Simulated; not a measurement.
## BiSi7O16 (charge −1): geometry relaxation (part 3 of 3)

BiSi7O16 (defect cell, 24 atoms in the cell, total charge −1); DFT PBE, scalar-relativistic, plane waves, PAW, no spin polarisation; cutoff 420 eV, 2×2×2 k-mesh, Gaussian smearing of 0.02 eV. The structure derives from a Materials Project entry. It belongs to a series of runs on one base structure; here: Bi_Si, charge -1, atoms relaxed at the host's cell.

Geometry of the input (Å; fractional positions):
```
5.0263  -5.0263  0.0000
-5.0263  -5.0263  0.0000
0.0000  0.0000  -7.3717
Bi 0.5000  0.5000  0.0000
Si 0.0000  0.5000  0.5402
Si 0.0000  1.0000  1.0000
Si 0.5000  1.0000  0.4598
Si 0.7760  0.2666  0.2682
Si 0.2666  0.2240  0.7318
Si 0.2240  0.7334  0.2682
Si 0.7334  0.7760  0.7318
O  0.9290  0.3159  0.4260
O  0.4676  0.2606  0.8333
O  0.4241  0.8199  0.3425
O  0.8903  0.8534  0.8713
O  0.8534  0.1097  0.1287
O  0.3159  0.0710  0.5740
O  0.2606  0.5324  0.1667
O  0.8199  0.5759  0.6575
O  0.7394  0.4676  0.1667
O  0.1801  0.4241  0.6575
O  0.1466  0.8903  0.1287
O  0.6841  0.9290  0.5740
O  0.5759  0.1801  0.3425
O  0.1097  0.1466  0.8713
O  0.0710  0.6841  0.4260
O  0.5324  0.7394  0.8333
```

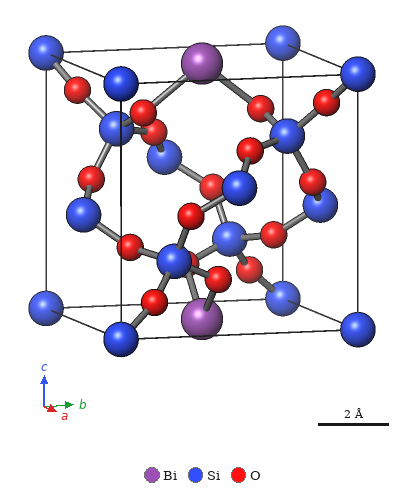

The geometry at step 7 of the log (ball-and-stick view of the cell of the calculation, seen slightly off an axis).

Trajectory as extended XYZ, continued
```
24
Lattice="5.0263 -5.0263 0.0000 -5.0263 -5.0263 0.0000 0.0000 0.0000 -7.3717" Properties=species:S:1:pos:R:3:forces:R:3 step=4 energy=-25943.00767
Bi    0.0000   -5.0263    0.0000    0.0000   0.0000   0.0000
Si   -2.5131   -2.5131   -4.0469    0.0000   0.0000   0.1284
Si   -5.0263   -5.0263   -7.3717    0.0000   0.0000   0.0000
Si   -2.5131   -7.5394   -3.3248    0.0000   0.0000  -0.1284
Si    2.5485   -5.3021   -2.0002   -0.2816  -0.2814   0.1196
Si    0.2758   -2.4778   -5.3715    0.2814  -0.2816  -0.1196
Si   -2.5485   -4.7505   -2.0002    0.2816   0.2814   0.1196
Si   -0.2758   -7.5748   -5.3715   -0.2814   0.2816  -0.1196
O     3.0880   -6.2426   -3.2287    0.1221   0.0812  -0.1635
O     1.1210   -3.6509   -6.0647   -0.0995   0.0328  -0.0618
O    -1.9940   -6.2381   -2.4726   -0.1143  -0.1099  -0.0507
O     0.0905   -8.7706   -6.4022    0.0070  -0.0855  -0.0951
O     3.7443   -4.9358   -0.9695    0.0855   0.0070   0.0951
O     1.2163   -1.9383   -4.1431   -0.0812   0.1221   0.1635
O    -1.3754   -3.9053   -1.3070   -0.0328  -0.0995   0.0618
O     1.2118   -7.0203   -4.8991    0.1099  -0.1143   0.0507
O     1.3754   -6.1473   -1.3070    0.0328   0.0995   0.0618
O    -1.2118   -3.0323   -4.8991   -0.1099   0.1143   0.0507
O    -3.7443   -5.1168   -0.9695   -0.0855  -0.0070   0.0951
O    -1.2163   -8.1143   -4.1431    0.0812  -0.1221   0.1635
O     1.9940   -3.8145   -2.4726    0.1143   0.1099  -0.0507
O    -0.0905   -1.2820   -6.4022   -0.0070   0.0855  -0.0951
O    -3.0880   -3.8100   -3.2287   -0.1221  -0.0812  -0.1635
O    -1.1210   -6.4017   -6.0647    0.0995  -0.0328  -0.0618
24
Lattice="5.0263 -5.0263 0.0000 -5.0263 -5.0263 0.0000 0.0000 0.0000 -7.3717" Properties=species:S:1:pos:R:3:forces:R:3 step=5 energy=-25943.06233
Bi    0.0000   -5.0263    0.0000    0.0000   0.0000   0.0000
Si   -2.5131   -2.5131   -4.1134    0.0000   0.0000  -0.1293
Si   -5.0263   -5.0263   -7.3717    0.0000   0.0000   0.0000
Si   -2.5131   -7.5394   -3.2584    0.0000   0.0000   0.1293
Si    2.5200   -5.3669   -2.0033    0.1504   0.1153  -0.0569
Si    0.3406   -2.5063   -5.3684   -0.1153   0.1504   0.0569
Si   -2.5200   -4.6857   -2.0033   -0.1504  -0.1153  -0.0569
Si   -0.3406   -7.5463   -5.3684    0.1153  -0.1504   0.0569
O     3.0437   -6.2171   -3.3065   -0.0830  -0.0444   0.0755
O     1.1572   -3.7052   -6.0408    0.0365   0.0134   0.0205
O    -2.0370   -6.2292   -2.3942   -0.0938   0.0505   0.0162
O    -0.1091   -8.7801   -6.3921   -0.0534  -0.0142  -0.2048
O     3.7538   -5.1353   -0.9796    0.0142  -0.0534   0.2048
O     1.1908   -1.9826   -4.0652    0.0444  -0.0830  -0.0755
O    -1.3211   -3.8691   -1.3309   -0.0134   0.0365  -0.0205
O     1.2029   -7.0633   -4.9775   -0.0505  -0.0938  -0.0162
O     1.3211   -6.1835   -1.3309    0.0134  -0.0365  -0.0205
O    -1.2029   -2.9893   -4.9775    0.0505   0.0938  -0.0162
O    -3.7538   -4.9172   -0.9796   -0.0142   0.0534   0.2048
O    -1.1908   -8.0700   -4.0652   -0.0444   0.0830  -0.0755
O     2.0370   -3.8234   -2.3942    0.0938  -0.0505   0.0162
O     0.1091   -1.2725   -6.3921    0.0534   0.0142  -0.2048
O    -3.0437   -3.8355   -3.3065    0.0830   0.0444   0.0755
O    -1.1572   -6.3474   -6.0408   -0.0365  -0.0134   0.0205
24
Lattice="5.0263 -5.0263 0.0000 -5.0263 -5.0263 0.0000 0.0000 0.0000 -7.3717" Properties=species:S:1:pos:R:3:forces:R:3 step=6 energy=-25943.12566
Bi    0.0000   -5.0263    0.0000    0.0000   0.0000   0.0000
Si   -2.5131   -2.5131   -4.1529    0.0000   0.0000  -0.1272
Si   -5.0263   -5.0263   -7.3717    0.0000   0.0000   0.0000
Si   -2.5131   -7.5394   -3.2189    0.0000   0.0000   0.1272
Si    2.5227   -5.3972   -1.9984    0.0728   0.0922  -0.0667
Si    0.3709   -2.5036   -5.3734   -0.0922   0.0728   0.0667
Si   -2.5227   -4.6554   -1.9984   -0.0728  -0.0922  -0.0667
Si   -0.3709   -7.5490   -5.3734    0.0922  -0.0728   0.0667
O     3.0123   -6.2149   -3.3356   -0.0518   0.0546   0.1294
O     1.1649   -3.7315   -6.0189    0.0529  -0.0057   0.0094
O    -2.0883   -6.2237   -2.3421   -0.0545   0.0653   0.0436
O    -0.2387   -8.7801   -6.4176   -0.0688  -0.0732  -0.0304
O     3.7538   -5.2649   -0.9542    0.0732  -0.0688   0.0304
O     1.1886   -2.0140   -4.0362   -0.0546  -0.0518  -0.1294
O    -1.2948   -3.8613   -1.3528    0.0057   0.0529  -0.0094
O     1.1975   -7.1146   -5.0296   -0.0653  -0.0545  -0.0436
O     1.2948   -6.1912   -1.3528   -0.0057  -0.0529  -0.0094
O    -1.1975   -2.9380   -5.0296    0.0653   0.0545  -0.0436
O    -3.7538   -4.7876   -0.9542   -0.0732   0.0688   0.0304
O    -1.1886   -8.0386   -4.0362    0.0546   0.0518  -0.1294
O     2.0883   -3.8288   -2.3421    0.0545  -0.0653   0.0436
O     0.2387   -1.2725   -6.4176    0.0688   0.0732  -0.0304
O    -3.0123   -3.8377   -3.3356    0.0518  -0.0546   0.1294
O    -1.1649   -6.3211   -6.0189   -0.0529   0.0057   0.0094
24
Lattice="5.0263 -5.0263 0.0000 -5.0263 -5.0263 0.0000 0.0000 0.0000 -7.3717" Properties=species:S:1:pos:R:3:forces:R:3 step=7 energy=-25943.19740
Bi    0.0000   -5.0263    0.0000    0.0000   0.0000   0.0000
Si   -2.5131   -2.5131   -4.2240    0.0000   0.0000  -0.0178
Si   -5.0263   -5.0263   -7.3717    0.0000   0.0000   0.0000
Si   -2.5131   -7.5394   -3.1478    0.0000   0.0000   0.0178
Si    2.5344   -5.4460   -1.9861    0.0511   0.0420   0.0041
Si    0.4197   -2.4919   -5.3856   -0.0420   0.0511  -0.0041
Si   -2.5344   -4.6066   -1.9861   -0.0511  -0.0420   0.0041
Si   -0.4197   -7.5607   -5.3856    0.0420  -0.0511  -0.0041
O     2.9558   -6.2069   -3.3809   -0.0681   0.0140   0.0655
O     1.1877   -3.7513   -6.0087   -0.0737   0.0405   0.0023
O    -2.1688   -6.2120   -2.2491   -0.0652   0.0457  -0.0097
O    -0.4355   -8.8150   -6.4241    0.0267  -0.1647   0.0110
O     3.7887   -5.4618   -0.9476    0.1647   0.0267  -0.0110
O     1.1806   -2.0704   -3.9908   -0.0140  -0.0681  -0.0655
O    -1.2750   -3.8386   -1.3630   -0.0405  -0.0737  -0.0023
O     1.1857   -7.1951   -5.1227   -0.0457  -0.0652   0.0097
O     1.2750   -6.2140   -1.3630    0.0405   0.0737  -0.0023
O    -1.1857   -2.8575   -5.1227    0.0457   0.0652   0.0097
O    -3.7887   -4.5908   -0.9476   -0.1647  -0.0267  -0.0110
O    -1.1806   -7.9821   -3.9908    0.0140   0.0681  -0.0655
O     2.1688   -3.8406   -2.2491    0.0652  -0.0457  -0.0097
O     0.4355   -1.2376   -6.4241   -0.0267   0.1647   0.0110
O    -2.9558   -3.8457   -3.3809    0.0681  -0.0140   0.0655
O    -1.1877   -6.3013   -6.0087    0.0737  -0.0405   0.0023
24
Lattice="5.0263 -5.0263 0.0000 -5.0263 -5.0263 0.0000 0.0000 0.0000 -7.3717" Properties=species:S:1:pos:R:3:forces:R:3 step=8 energy=-25943.22285
Bi    0.0000   -5.0263    0.0000    0.0000   0.0000   0.0000
Si   -2.5131   -2.5131   -4.2395    0.0000   0.0000  -0.0005
Si   -5.0263   -5.0263   -7.3717    0.0000   0.0000   0.0000
Si   -2.5131   -7.5394   -3.1322    0.0000   0.0000   0.0005
Si    2.5522   -5.4540   -1.9782    0.0471   0.0209   0.0109
Si    0.4277   -2.4741   -5.3935   -0.0209   0.0471  -0.0109
Si   -2.5522   -4.5986   -1.9782   -0.0471  -0.0209   0.0109
Si   -0.4277   -7.5785   -5.3935    0.0209  -0.0471  -0.0109
O     2.9218   -6.2020   -3.3910   -0.0066   0.0039  -0.0078
O     1.1786   -3.7349   -6.0274   -0.0044  -0.0140  -0.0121
O    -2.2162   -6.2095   -2.2242    0.0116   0.0117   0.0117
O    -0.4919   -8.8541   -6.4052   -0.0045  -0.0004   0.0084
O     3.8278   -5.5182   -0.9666    0.0004  -0.0045  -0.0084
O     1.1757   -2.1045   -3.9808   -0.0039  -0.0066   0.0078
O    -1.2913   -3.8477   -1.3443    0.0140  -0.0044   0.0121
O     1.1832   -7.2425   -5.1475   -0.0117   0.0116  -0.0117
O     1.2913   -6.2049   -1.3443   -0.0140   0.0044   0.0121
O    -1.1832   -2.8101   -5.1475    0.0117  -0.0116  -0.0117
O    -3.8278   -4.5344   -0.9666   -0.0004   0.0045  -0.0084
O    -1.1757   -7.9481   -3.9808    0.0039   0.0066   0.0078
O     2.2162   -3.8431   -2.2242   -0.0116  -0.0117   0.0117
O     0.4919   -1.1985   -6.4052    0.0045   0.0004   0.0084
O    -2.9218   -3.8506   -3.3910    0.0066  -0.0039  -0.0078
O    -1.1786   -6.3176   -6.0274    0.0044   0.0140  -0.0121
24
Lattice="5.0263 -5.0263 0.0000 -5.0263 -5.0263 0.0000 0.0000 0.0000 -7.3717" Properties=species:S:1:pos:R:3:forces:R:3 step=9 energy=-25943.22337
Bi    0.0000   -5.0263    0.0000    0.0000   0.0000   0.0000
Si   -2.5131   -2.5131   -4.2442    0.0000   0.0000   0.0051
Si   -5.0263   -5.0263   -7.3717    0.0000   0.0000   0.0000
Si   -2.5131   -7.5394   -3.1275    0.0000   0.0000  -0.0051
Si    2.5568   -5.4551   -1.9763   -0.0371  -0.0247  -0.0174
Si    0.4288   -2.4695   -5.3955    0.0247  -0.0371   0.0174
Si   -2.5568   -4.5975   -1.9763    0.0371   0.0247  -0.0174
Si   -0.4288   -7.5831   -5.3955   -0.0247   0.0371   0.0174
O     2.9157   -6.2000   -3.3949   -0.0007  -0.0010   0.0041
O     1.1772   -3.7321   -6.0312   -0.0059   0.0225   0.0087
O    -2.2222   -6.2091   -2.2169   -0.0050  -0.0090  -0.0063
O    -0.5040   -8.8608   -6.4024    0.0037  -0.0199  -0.0147
O     3.8345   -5.5303   -0.9694    0.0199   0.0037   0.0147
O     1.1737   -2.1106   -3.9769    0.0010  -0.0007  -0.0041
O    -1.2942   -3.8491   -1.3406   -0.0225  -0.0059  -0.0087
O     1.1828   -7.2485   -5.1548    0.0090  -0.0050   0.0063
O     1.2942   -6.2035   -1.3406    0.0225   0.0059  -0.0087
O    -1.1828   -2.8041   -5.1548   -0.0090   0.0050   0.0063
O    -3.8345   -4.5223   -0.9694   -0.0199  -0.0037   0.0147
O    -1.1737   -7.9420   -3.9769   -0.0010   0.0007  -0.0041
O     2.2222   -3.8435   -2.2169    0.0050   0.0090  -0.0063
O     0.5040   -1.1918   -6.4024   -0.0037   0.0199  -0.0147
O    -2.9157   -3.8526   -3.3949    0.0007   0.0010   0.0041
O    -1.1772   -6.3205   -6.0312    0.0059  -0.0225   0.0087
24
Lattice="5.0263 -5.0263 0.0000 -5.0263 -5.0263 0.0000 0.0000 0.0000 -7.3717" Properties=species:S:1:pos:R:3:forces:R:3 step=10 energy=-25943.22349
Bi    0.0000   -5.0263    0.0000    0.0000   0.0000   0.0000
Si   -2.5131   -2.5131   -4.2438    0.0000   0.0000  -0.0011
Si   -5.0263   -5.0263   -7.3717    0.0000   0.0000   0.0000
Si   -2.5131   -7.5394   -3.1279    0.0000   0.0000   0.0011
Si    2.5562   -5.4556   -1.9769    0.0005  -0.0011   0.0001
Si    0.4293   -2.4701   -5.3949    0.0011   0.0005  -0.0001
Si   -2.5562   -4.5970   -1.9769   -0.0005   0.0011   0.0001
Si   -0.4293   -7.5825   -5.3949   -0.0011  -0.0005  -0.0001
O     2.9161   -6.2003   -3.3947    0.0002   0.0004   0.0000
O     1.1776   -3.7316   -6.0312   -0.0015  -0.0014  -0.0011
O    -2.2219   -6.2089   -2.2180    0.0004  -0.0012  -0.0007
O    -0.5029   -8.8606   -6.4024    0.0002   0.0001   0.0001
O     3.8343   -5.5292   -0.9693   -0.0001   0.0002  -0.0001
O     1.1740   -2.1102   -3.9771   -0.0004   0.0002   0.0000
O    -1.2947   -3.8486   -1.3405    0.0014  -0.0015   0.0011
O     1.1826   -7.2482   -5.1537    0.0012   0.0004   0.0007
O     1.2947   -6.2039   -1.3405   -0.0014   0.0015   0.0011
O    -1.1826   -2.8044   -5.1537   -0.0012  -0.0004   0.0007
O    -3.8343   -4.5234   -0.9693    0.0001  -0.0002  -0.0001
O    -1.1740   -7.9424   -3.9771    0.0004  -0.0002   0.0000
O     2.2219   -3.8437   -2.2180   -0.0004   0.0012  -0.0007
O     0.5029   -1.1920   -6.4024   -0.0002  -0.0001   0.0001
O    -2.9161   -3.8523   -3.3947   -0.0002  -0.0004   0.0000
O    -1.1776   -6.3210   -6.0312    0.0015   0.0014  -0.0011
```

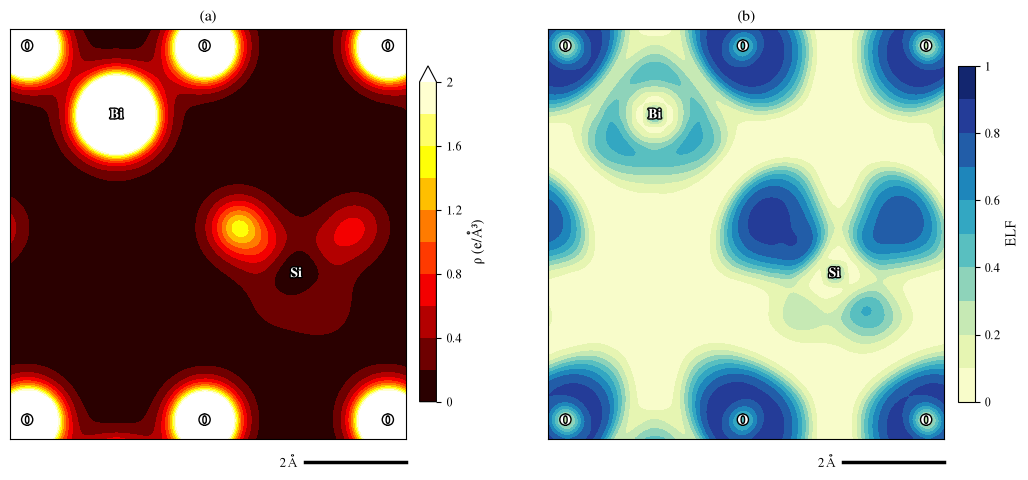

(a) valence electron density; (b) electron localisation function on the (010) plane of the calculation cell. Atoms in the plane: Bi, Si and O. Bi–O (2.20 Å): ρ is about 0.59 e/Å³ halfway; the ELF peaks at about 0.80 in the valence shell of O, 0.6 Å from its nucleus, and drops to about 0.20 between the two atoms. The density dies away to nearly zero in the voids. The strong features right at Bi lie inside the PAW spheres (semicore, d or f shells) and say nothing about bonding. The fields are those of the smooth PAW valence density.

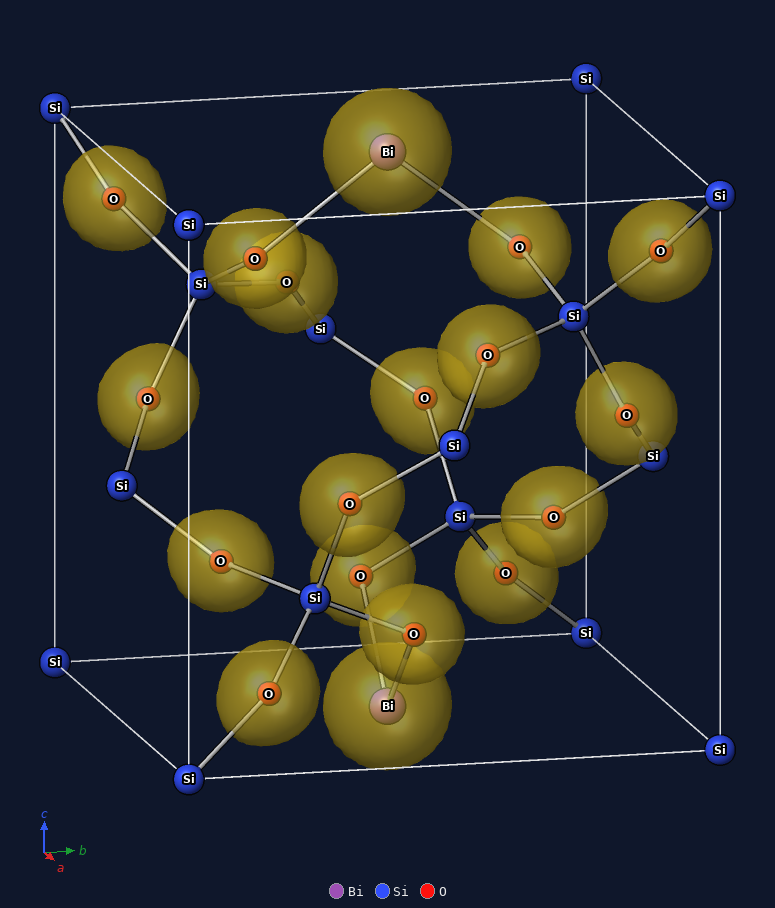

Isosurface of the valence electron density at 1.5 e/Å³ (yellow), seen slightly off an axis. Sticks mark near contacts. The outline is the calculation cell. At this value the density breaks into separate islands; it holds about 55 % of the electrons treated as valence (semicore included). It is pinched off along the Si–O (1.60 Å), Bi–O (2.20 Å) and Si–O (1.64 Å) contacts. On the grid the lowest density along these lines, outside the cores, is 1.1 e/Å³ (Si–O, 1.60 Å), 0.58 e/Å³ (Bi–O, 2.20 Å) and 1 e/Å³ (Si–O, 1.64 Å).

The PBE relaxation behind this (24 atoms in its input) took 12 s (wall time) on 8 threads of Arm Neoverse V1, with a peak memory of 0.46 GiB. Command: `dft run input.yaml --threads 8 --pin off --max-ram 16384MiB --backend cpu --events-out ev --progress --plain --runs-dir out`. The machine was shared with other jobs. The program was a development build.
